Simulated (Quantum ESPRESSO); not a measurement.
# In2O3 (R-3c) in Quantum ESPRESSO: further runs

One crystal, In2O3, is run at these levels: PBEsol; tasks: single point, equation of state.

Program: Quantum ESPRESSO 7.5. These are calculated values, not measurements. Logs are shortened: lines on timing, memory, paths and dates and some standing lists are left out, and cuts for length are marked.

**1. Starting point**

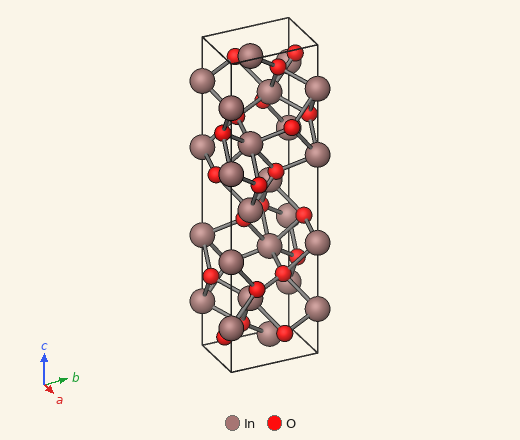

The structure, seen slightly off an axis (indium brown, oxygen red).

**2. Single point, PBEsol, 11.85 Å³/atom**

File pw.in:

```
&CONTROL
  calculation = 'scf'
  prefix = 'pwscf'
  outdir = './tmp'
  pseudo_dir = './pseudo'
  tstress = .true.
  disk_io = 'nowf'
/
&SYSTEM
  ibrav = 0
  nat = 10
  ntyp = 2
  ecutwfc = 56
  ecutrho = 448
  nbnd = 57
  occupations = 'smearing'
  smearing = 'fd'
  degauss = 0.00367493
/
&ELECTRONS
  conv_thr = 2d-09
  electron_maxstep = 120
  mixing_beta = 0.5
/
ATOMIC_SPECIES
In   114.8180 in_pbesol_v1.4.uspp.F.UPF
O     15.9990 o_pbesol_v1.2.uspp.F.UPF
CELL_PARAMETERS angstrom
   2.6874944893    1.5516256668    4.7379314792
  -2.6874944893    1.5516256668    4.7379314792
   0.0000000000   -3.1032513336    4.7379314792
ATOMIC_POSITIONS crystal
In     0.8573100000    0.8573100000    0.8573100000
In     0.6426900000    0.6426900000    0.6426900000
In     0.1426900000    0.1426900000    0.1426900000
In     0.3573100000    0.3573100000    0.3573100000
O      0.0480000000    0.7500000000    0.4520000000
O      0.7500000000    0.4520000000    0.0480000000
O      0.4520000000    0.0480000000    0.7500000000
O      0.9520000000    0.2500000000    0.5480000000
O      0.2500000000    0.5480000000    0.9520000000
O      0.5480000000    0.9520000000    0.2500000000
K_POINTS automatic
5 5 5 0 0 0
```

Potentials or basis: GBRV 1.5 PBEsol.

Started as:

```sh
$ OMP_NUM_THREADS=1 mpirun -n 2 pw.x -nk 2 -in pw.in > pw.out
```

pw.out:

```text
This program is part of the open-source Quantum ESPRESSO suite
     for quantum simulation of materials; please cite
[... 13 lines left out ...]
     --------------------
     sticks:   dense  smooth     PW     G-vecs:    dense   smooth      PW
     Sum        3409    1705    489               128101    45223    7049

     Using Slab Decomposition

     bravais-lattice index     =            0
     lattice parameter (alat)  =      10.7030  a.u.
     unit-cell volume          =     799.9653 (a.u.)^3
     number of atoms/cell      =           10
     number of atomic types    =            2
     number of electrons       =        88.00
     number of Kohn-Sham states=           57
     kinetic-energy cutoff     =      56.0000  Ry
     charge density cutoff     =     448.0000  Ry
     scf convergence threshold =      2.0E-09
     mixing beta               =       0.5000
     number of iterations used =            8  plain     mixing
     Exchange-correlation= SLA  PW   PSX  PSC
                           (   1   4  10   8   0   0   0)

     celldm(1)=  10.702953  celldm(2)=   0.000000  celldm(3)=   0.000000
     celldm(4)=   0.000000  celldm(5)=   0.000000  celldm(6)=   0.000000

     crystal axes: (cart. coord. in units of alat)
               a(1) = (   0.474507   0.273957   0.836535 )
               a(2) = (  -0.474507   0.273957   0.836535 )
               a(3) = (   0.000000  -0.547914   0.836535 )

     reciprocal axes: (cart. coord. in units 2 pi/alat)
               b(1) = (  1.053725  0.608368  0.398469 )
               b(2) = ( -1.053725  0.608368  0.398469 )
               b(3) = (  0.000000 -1.216737  0.398469 )

     PseudoPot. # 1 for In read from file:
     in_pbesol_v1.4.uspp.F.UPF
     Pseudo is Ultrasoft + core correction, Zval = 13.0
     Generated by new atomic code, or converted to UPF format
     Using radial grid of  889 points,  6 beta functions with:
                l(1) =   0
                l(2) =   0
                l(3) =   1
                l(4) =   1
                l(5) =   2
                l(6) =   2
     Q(r) pseudized with  6 coefficients,  rinner =    1.400   1.400   1.400
                                                       1.400   1.400

     PseudoPot. # 2 for O  read from file:
     o_pbesol_v1.2.uspp.F.UPF
     Pseudo is Ultrasoft + core correction, Zval =  6.0
     Generated by new atomic code, or converted to UPF format
     Using radial grid of  737 points,  5 beta functions with:
                l(1) =   0
                l(2) =   0
                l(3) =   1
                l(4) =   1
                l(5) =   2
     Q(r) pseudized with  8 coefficients,  rinner =    0.900   0.900   0.900
                                                       0.900   0.900

     atomic species   valence    mass     pseudopotential
     In               13.00   114.81800     In( 1.00)
     O                 6.00    15.99900     O ( 1.00)

     12 Sym. Ops., with inversion, found ( 6 have fractional translation)

   Cartesian axes

     site n.     atom                  positions (alat units)
         1        In     tau(   1) = (   0.0000000   0.0000000   2.1515090  )
         2        In     tau(   2) = (   0.0000000  -0.0000000   1.6128977  )
         3        In     tau(   3) = (  -0.0000000  -0.0000000   0.3580955  )
         4        In     tau(   4) = (  -0.0000000  -0.0000000   0.8967068  )
         5        O      tau(   5) = (  -0.3331041  -0.0290394   1.0456685  )
         6        O      tau(   6) = (   0.1414032   0.3029963   1.0456685  )
         7        O      tau(   7) = (   0.1917009  -0.2739569   1.0456685  )
         8        O      tau(   8) = (   0.3331041   0.0290394   1.4639359  )
         9        O      tau(   9) = (  -0.1414032  -0.3029963   1.4639359  )
        10        O      tau(  10) = (  -0.1917009   0.2739569   1.4639359  )

     number of k points=    19  Fermi-Dirac smearing, width (Ry)=  0.0037
                       cart. coord. in units 2pi/alat
        k(    1) = (   0.0000000   0.0000000   0.0000000), wk =   0.0160000
        k(    2) = (   0.0000000  -0.2433473   0.0796938), wk =   0.0960000
        k(    3) = (   0.0000000  -0.4866946   0.1593877), wk =   0.0960000
        k(    4) = (  -0.2107449  -0.1216737   0.1593877), wk =   0.0960000
        k(    5) = (  -0.2107449  -0.3650210   0.2390815), wk =   0.1920000
        k(    6) = (  -0.2107449   0.6083683  -0.0796938), wk =   0.1920000
[... 11 lines left out ...]
        k(   18) = (   0.0000000   0.0000000   0.4781630), wk =   0.0320000
        k(   19) = (  -0.0000000   0.9733892   0.1593877), wk =   0.0960000

     Dense  grid:   128101 G-vectors     FFT dimensions: (  80,  80,  80)

     Smooth grid:    45223 G-vectors     FFT dimensions: (  54,  54,  54)

     Initial potential from superposition of free atoms

     starting charge      82.0000, renormalised to      88.0000
     Starting wfcs are   60 randomized atomic wfcs

     Self-consistent Calculation

     iteration #  1     ecut=    56.00 Ry     beta= 0.50
     Davidson diagonalization with overlap
     ethr =  1.00E-02,  avg # of iterations =  3.5

     total energy              =    -724.95506073 Ry
     estimated scf accuracy    <       4.87776156 Ry

     iteration #  2     ecut=    56.00 Ry     beta= 0.50
     Davidson diagonalization with overlap
     ethr =  5.54E-03,  avg # of iterations =  2.0
[... 18 lines left out ...]
     iteration #  5     ecut=    56.00 Ry     beta= 0.50
     Davidson diagonalization with overlap
     ethr =  6.51E-06,  avg # of iterations =  4.0

     total energy              =    -726.42470472 Ry
     estimated scf accuracy    <       0.00007725 Ry

     iteration #  6     ecut=    56.00 Ry     beta= 0.50
     Davidson diagonalization with overlap
     c_bands:  1 eigenvalues not converged
     ethr =  8.78E-08,  avg # of iterations =  4.8

     total energy              =    -726.42474198 Ry
     estimated scf accuracy    <       0.00000604 Ry

     iteration #  7     ecut=    56.00 Ry     beta= 0.50
     Davidson diagonalization with overlap
     ethr =  6.87E-09,  avg # of iterations =  3.0

     total energy              =    -726.42474315 Ry
     estimated scf accuracy    <       0.00000012 Ry
[... 12 lines left out ...]
     total energy              =    -726.42474326 Ry
     estimated scf accuracy    <          5.2E-09 Ry

     iteration # 10     ecut=    56.00 Ry     beta= 0.50
     Davidson diagonalization with overlap
     ethr =  5.88E-12,  avg # of iterations =  2.0

     End of self-consistent calculation

          k = 0.0000 0.0000 0.0000 (  5649 PWs)   bands (ev):

    -8.1816  -7.1298  -7.1298  -6.8760  -6.8760  -6.7747  -2.4721  -2.4721
    -2.2804  -2.2804  -2.2456  -2.1226  -2.0809  -2.0809  -2.0143  -2.0143
    -1.9349  -1.9349  -1.8069  -1.7880  -1.7880  -1.7747  -1.4475  -1.4475
    -0.5958  -0.5958   3.8295   4.1845   5.4250   5.4250   6.2062   6.5902
     6.9624   6.9624   7.0059   8.9698   8.9698   9.2498   9.3980   9.3980
     9.5269   9.5269   9.8720   9.8720  11.4815  15.5854  16.6197  17.5569
    19.3869  19.3869  19.5678  19.6006  20.0120  20.0120  20.7475  20.9064
    20.9064
[... 36 lines left out ...]
    -7.7852  -7.2505  -7.0937  -7.0230  -6.9893  -6.8518  -2.4326  -2.3485
    -2.3126  -2.2883  -2.2216  -2.1821  -2.1519  -2.0836  -2.0670  -1.9784
    -1.9670  -1.9095  -1.8753  -1.7973  -1.7502  -1.6623  -1.4973  -1.3282
    -1.2062  -0.6395   4.3927   4.5782   4.9396   6.0593   6.4716   6.5851
     7.1072   7.4244   7.8290   8.0645   8.4922   8.6041   8.7287   9.0652
     9.3923   9.5356   9.6068   9.7631  14.1675  16.2094  16.4678  16.6824
    17.5895  18.3873  19.1720  20.2559  20.4758  20.5265  20.6930  21.5842
    22.0776

          k =-0.2107 0.6084-0.0797 (  5668 PWs)   bands (ev):

    -7.5347  -7.4554  -7.1235  -7.0180  -6.9605  -6.9083  -2.4110  -2.3784
    -2.2879  -2.2308  -2.2189  -2.1811  -2.1759  -2.1498  -2.0187  -2.0047
    -1.9759  -1.9381  -1.7989  -1.7554  -1.7497  -1.7381  -1.5291  -1.2555
    -1.0808  -0.9475   4.5128   4.7864   5.1615   5.4067   6.5249   6.8311
     7.1118   7.3400   7.9328   8.0923   8.3570   8.5594   9.0006   9.1132
     9.1469   9.5455   9.6923   9.7485  15.2179  15.5112  16.0091  16.3905
    17.7420  18.5171  19.3436  19.7125  20.3375  20.4744  20.9063  21.1270
    22.5171

          k =-0.2107 0.3650 0.0000 (  5656 PWs)   bands (ev):
[... 100 lines left out ...]
    -7.5769  -7.3903  -7.1464  -7.0656  -6.9252  -6.8663  -2.4218  -2.3689
    -2.3039  -2.2695  -2.2442  -2.2197  -2.1781  -2.1663  -2.0157  -1.9763
    -1.9428  -1.9179  -1.8268  -1.7715  -1.7299  -1.7038  -1.6243  -1.4930
    -0.9976  -0.7396   4.5851   5.0122   5.2734   5.6411   6.3321   6.7667
     6.9262   7.3022   7.7132   8.1365   8.3444   8.3991   8.7706   9.1303
     9.5155   9.5664   9.6232   9.7421  15.2898  15.8991  16.1485  16.4340
    17.4409  18.2656  19.4428  19.6845  20.2897  20.5634  21.0062  21.2845
    22.3888

          k = 0.6322 0.3650-0.2391 (  5672 PWs)   bands (ev):

    -7.5839  -7.3844  -7.1680  -7.0114  -7.0004  -6.8137  -2.4265  -2.3307
    -2.3247  -2.2520  -2.2482  -2.2160  -2.2109  -2.1614  -2.1248  -1.9230
    -1.8954  -1.8779  -1.8718  -1.8093  -1.7455  -1.6960  -1.6870  -1.6105
    -0.9371  -0.5581   4.5218   5.3175   5.4283   5.6577   6.3824   6.5394
     6.9401   7.3821   7.6163   7.9275   8.2878   8.5194   8.7766   8.9270
     9.3604   9.4841   9.5746   9.7669  15.6823  16.0054  16.0916  16.9777
    17.1800  18.3764  18.9174  19.6343  20.3742  20.7674  21.5329  21.6243
    22.2152

          k = 0.0000 0.0000 0.4782 (  5605 PWs)   bands (ev):
[... 12 lines left out ...]
    -7.5608  -7.4588  -7.1031  -7.0403  -6.9576  -6.9204  -2.3885  -2.3432
    -2.3242  -2.2935  -2.2631  -2.2343  -2.1406  -2.1107  -2.0908  -2.0799
    -1.8641  -1.8577  -1.8334  -1.7741  -1.6833  -1.6417  -1.5598  -1.5392
    -0.8547  -0.7666   4.6032   4.6103   5.6082   5.9005   6.3543   6.6544
     6.9227   7.2990   7.5623   8.0037   8.2616   8.3816   8.8734   9.1341
     9.1622   9.4086   9.5692   9.7005  14.8813  15.2534  17.2318  17.3168
    17.8227  18.4163  19.2209  19.3020  20.5325  20.8464  21.6737  21.8578
    21.9718

     the Fermi energy is    10.7566 ev

!    total energy              =    -726.42474326 Ry
     estimated scf accuracy    <          3.7E-11 Ry
     smearing contrib. (-TS)   =      -0.00000000 Ry
     internal energy E=F+TS    =    -726.42474326 Ry

     The total energy is F=E-TS. E is the sum of the following terms:
     one-electron contribution =    -156.87412159 Ry
     hartree contribution      =     158.03023025 Ry
     xc contribution           =    -194.03214826 Ry
     ewald contribution        =    -533.54870365 Ry

     convergence has been achieved in  10 iterations

     Computing stress (Cartesian axis) and pressure

          total   stress  (Ry/bohr**3)                   (kbar)     P=      134.79
   0.00098006   0.00000000   0.00000000          144.17        0.00        0.00
   0.00000000   0.00098006  -0.00000000            0.00      144.17       -0.00
   0.00000000   0.00000000   0.00078864            0.00        0.00      116.01

=------------------------------------------------------------------------------=
   JOB DONE.
=------------------------------------------------------------------------------=
```

Run time: 57 s. Hardware: 2 MPI ranks of Intel Xeon 6975P-C (Granite Rapids), shared host; peak memory 0.74 GiB.

Results:

```
Free energy            : -9883.5121 eV
Pressure               : 13.5 GPa
Band gap on the k mesh : 1.61 eV, direct
```

Caveat: spin-orbit coupling is left out, which moves the levels of the heavy elements.

**3. Single point, PBEsol, 12.11 Å³/atom**

Changes to pw.in since step 2:

```diff
@@ -28,5 +28,5 @@
 CELL_PARAMETERS angstrom
-   2.6874944893    1.5516256668    4.7379314792
-  -2.6874944893    1.5516256668    4.7379314792
-   0.0000000000   -3.1032513336    4.7379314792
+   2.7064211304    1.5625529681    4.7712982932
+  -2.7064211304    1.5625529681    4.7712982932
+   0.0000000000   -3.1251059363    4.7712982932
 ATOMIC_POSITIONS crystal
```

Potentials or basis: GBRV 1.5 PBEsol.

Started as:

```sh
$ OMP_NUM_THREADS=1 mpirun -n 2 pw.x -nk 2 -in pw.in > pw.out
```

It took 58 s on 2 MPI ranks of Intel Xeon 6975P-C (Granite Rapids), shared host; peak memory 0.74 GiB.

It converged, with:

| Item | Value |
| --- | --- |
| Free energy | -9883.6920 eV |
| Pressure | 8.8 GPa |
| Band gap on the k mesh | 1.48 eV, direct |

Caveat: spin-orbit coupling is left out, which moves the levels of the heavy elements.

**4. Single point, PBEsol, 12.36 Å³/atom**

Changes to pw.in since step 3:

```diff
@@ -28,5 +28,5 @@
 CELL_PARAMETERS angstrom
-   2.7064211304    1.5625529681    4.7712982932
-  -2.7064211304    1.5625529681    4.7712982932
-   0.0000000000   -3.1251059363    4.7712982932
+   2.7250866935    1.5733295360    4.8042048385
+  -2.7250866935    1.5733295360    4.8042048385
+   0.0000000000   -3.1466590721    4.8042048385
 ATOMIC_POSITIONS crystal
```

Started as:

```sh
$ OMP_NUM_THREADS=1 mpirun -n 2 pw.x -nk 2 -in pw.in > pw.out
```

Run time: 60 s. Hardware: 2 MPI ranks of Intel Xeon 6975P-C (Granite Rapids), shared host; peak memory 0.76 GiB.

Results (log left out):

* Free energy: -9883.8020 eV
* Pressure: 4.6 GPa
* Band gap on the k mesh: 1.35 eV, indirect (least direct gap 1.36 eV)

Caveat: spin-orbit coupling is left out, which moves the levels of the heavy elements.

**5. Single point, PBEsol, 12.61 Å³/atom**

Changes to pw.in since step 4:

```diff
@@ -28,5 +28,5 @@
 CELL_PARAMETERS angstrom
-   2.7250866935    1.5733295360    4.8042048385
-  -2.7250866935    1.5733295360    4.8042048385
-   0.0000000000   -3.1466590721    4.8042048385
+   2.7435000000    1.5839604635    4.8366666667
+  -2.7435000000    1.5839604635    4.8366666667
+   0.0000000000   -3.1679209270    4.8366666667
 ATOMIC_POSITIONS crystal
```

Started as:

```sh
$ OMP_NUM_THREADS=1 mpirun -n 2 pw.x -nk 2 -in pw.in > pw.out
```

Wall time 59 s (2 MPI ranks of Intel Xeon 6975P-C (Granite Rapids), shared host); peak memory 0.78 GiB.

It converged, with:

```yaml
Free_energy: -9883.8495 eV
Pressure: 0.8 GPa
Band_gap_on_the_k_mesh: 1.21 eV, indirect (least direct gap 1.24 eV)
```

Caveat: spin-orbit coupling is left out, which moves the levels of the heavy elements; an odd mesh through Γ misses points on the zone boundary, where band edges often lie.

**6. Single point, PBEsol, 12.86 Å³/atom**

Changes to pw.in since step 5:

```diff
@@ -28,5 +28,5 @@
 CELL_PARAMETERS angstrom
-   2.7435000000    1.5839604635    4.8366666667
-  -2.7435000000    1.5839604635    4.8366666667
-   0.0000000000   -3.1679209270    4.8366666667
+   2.7616694037    1.5944505736    4.8686985053
+  -2.7616694037    1.5944505736    4.8686985053
+   0.0000000000   -3.1889011472    4.8686985053
 ATOMIC_POSITIONS crystal
```

Potentials or basis: GBRV 1.5 PBEsol.

Started as:

```sh
$ OMP_NUM_THREADS=1 mpirun -n 2 pw.x -nk 2 -in pw.in > pw.out
```

Wall time 59 s (2 MPI ranks of Intel Xeon 6975P-C (Granite Rapids), shared host); peak memory 0.76 GiB.

It converged, with:

| Quantity | Value |
| --- | --- |
| Free energy | -9883.8411 eV |
| Pressure | -2.5 GPa |
| Band gap on the k mesh | 1.08 eV, indirect (least direct gap 1.13 eV) |

Caveat: spin-orbit coupling is left out, which moves the levels of the heavy elements; an odd mesh through Γ misses points on the zone boundary, where band edges often lie.

**7. Single point, PBEsol, 13.12 Å³/atom**

Changes to pw.in since step 6:

```diff
@@ -28,5 +28,5 @@
 CELL_PARAMETERS angstrom
-   2.7616694037    1.5944505736    4.8686985053
-  -2.7616694037    1.5944505736    4.8686985053
-   0.0000000000   -3.1889011472    4.8686985053
+   2.7796028244    1.6048044389    4.9003143165
+  -2.7796028244    1.6048044389    4.9003143165
+   0.0000000000   -3.2096088777    4.9003143165
 ATOMIC_POSITIONS crystal
```

Started as:

```sh
$ OMP_NUM_THREADS=1 mpirun -n 2 pw.x -nk 2 -in pw.in > pw.out
```

Run time: 60 s. Hardware: 2 MPI ranks of Intel Xeon 6975P-C (Granite Rapids), shared host; peak memory 0.8 GiB.

It converged, with:

```yaml
Free_energy: -9883.7828 eV
Pressure: -5.5 GPa
Band_gap_on_the_k_mesh: 0.95 eV, indirect (least direct gap 1.01 eV)
```

Caveat: spin-orbit coupling is left out, which moves the levels of the heavy elements; an odd mesh through Γ misses points on the zone boundary, where band edges often lie.

**8. Single point, PBEsol, 13.37 Å³/atom**

Changes to pw.in since step 7:

```diff
@@ -28,5 +28,5 @@
 CELL_PARAMETERS angstrom
-   2.7796028244    1.6048044389    4.9003143165
-  -2.7796028244    1.6048044389    4.9003143165
-   0.0000000000   -3.2096088777    4.9003143165
+   2.7973077783    1.6150263988    4.9315273511
+  -2.7973077783    1.6150263988    4.9315273511
+   0.0000000000   -3.2300527976    4.9315273511
 ATOMIC_POSITIONS crystal
```

Started as:

```sh
$ OMP_NUM_THREADS=1 mpirun -n 2 pw.x -nk 2 -in pw.in > pw.out
```

It took 61 s on 2 MPI ranks of Intel Xeon 6975P-C (Granite Rapids), shared host; peak memory 0.82 GiB.

The run converged. Its results:

```
Free energy            : -9883.6799 eV
Pressure               : -8.1 GPa
Band gap on the k mesh : 0.82 eV, indirect (least direct gap 0.90 eV)
```

Caveat: spin-orbit coupling is left out, which moves the levels of the heavy elements; an odd mesh through Γ misses points on the zone boundary, where band edges often lie.

**9. Equation of state, PBEsol**

Potentials or basis: GBRV 1.5 PBEsol.

This step only gathers the single runs of the series.

Results:

```
Equilibrium volume                        : 12.70 Å³/atom
Bulk modulus at fixed shape and positions : 172 GPa
Pressure derivative of the bulk modulus   : 4.7
```

Energy against volume, from the lowest point:
```tsv
volume (Å³/atom)	energy (meV/atom)
11.854	33.73
12.106	15.74
12.359	4.74
12.611	0.00
12.863	0.84
13.115	6.67
13.368	16.95
```

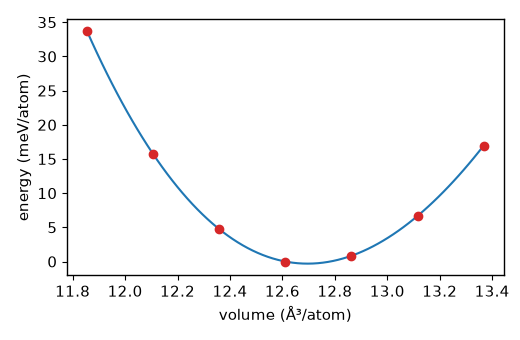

E(V) and its fit.

Caveat: the cell was scaled at fixed shape and fractional positions, which overstates the stiffness of a crystal with free parameters, most of all of layers and chains.
